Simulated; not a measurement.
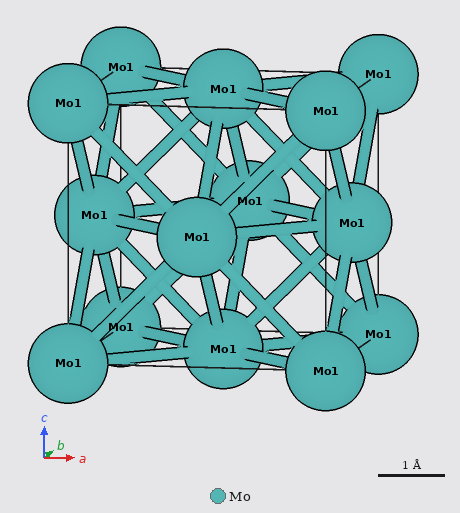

This is a symmetric starting cell of Mo. A ball-and-stick model of the conventional cell (4 times the calculation's cell), seen slightly off an axis. Lengths and directions refer to the drawn axes.

These are results of an electronic-structure code, DFT PBEsol, scalar-relativistic, plane waves, PAW, not measurements. (plane-wave cutoff 420 eV; k-point mesh 16 × 16 × 16; occupations gaussian; smearing width 0.1 eV; no spin polarisation)

Now this is done to it. The cell is strained by +5.4 % along a and −0.6 % across it (volume +4.1 %), the atoms keeping their fractional coordinates. No relaxation follows. The starting cell wasn't computed here and needn't be at equilibrium, so the pressure needn't be due to the change alone.

The input:
```yaml
crystal:
  lattice:
    - [0.0, 2.00280925, 2.00280925]
    - [2.12370925, 0.0, 2.00280925]
    - [2.12370925, 2.00280925, 0.0]
  atoms:
    - { symbol: Mo, position: [0.0, 0.0, 0.0] }
basis:
  ecutwfc: 420
kpoints:
  mp_grid: { grid: [16, 16, 16] }
hamiltonian:
  xc: pbesol
scf:
  occupations: { method: gaussian, width: 0.1 }
output:
  forces: true
  stress: true
  eigenvalues: true
  write_density: true
  write_potential: true
  elf: true
  volumetric_format: npy
```

Run as
```bash
dft run input.yaml --threads 1 --pin off --max-ram 1331MiB --backend cpu --events-out ev --progress --plain --runs-dir out
```

What is the effect?

Near-neighbour distances before and after: Mo–Mo 2.850 → 2.832 to 2.919 Å. The space group (tolerance 0.01 Å) goes from Fm-3m (No. 225) to I4/mmm (No. 139). The pressure is −19.7 GPa (not all of it need come from the change, since the unchanged cell can be under pressure at this level too). The principal stresses (compression positive) are −14.8 GPa along a and −22.2 GPa across it. All forces vanish by symmetry.

The changed structure in the same view:

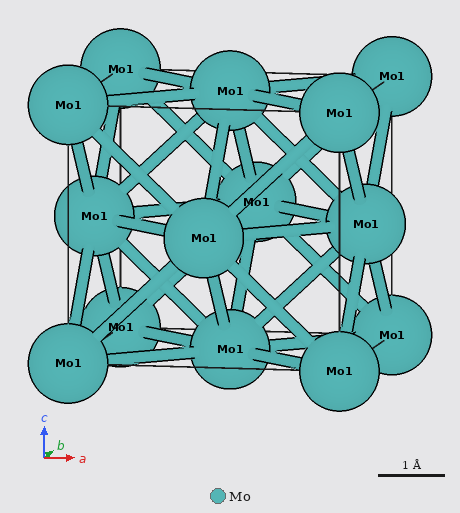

The PBEsol single point behind this took 8.2 s of wall time on one thread (processor not recorded). The program was a development build.
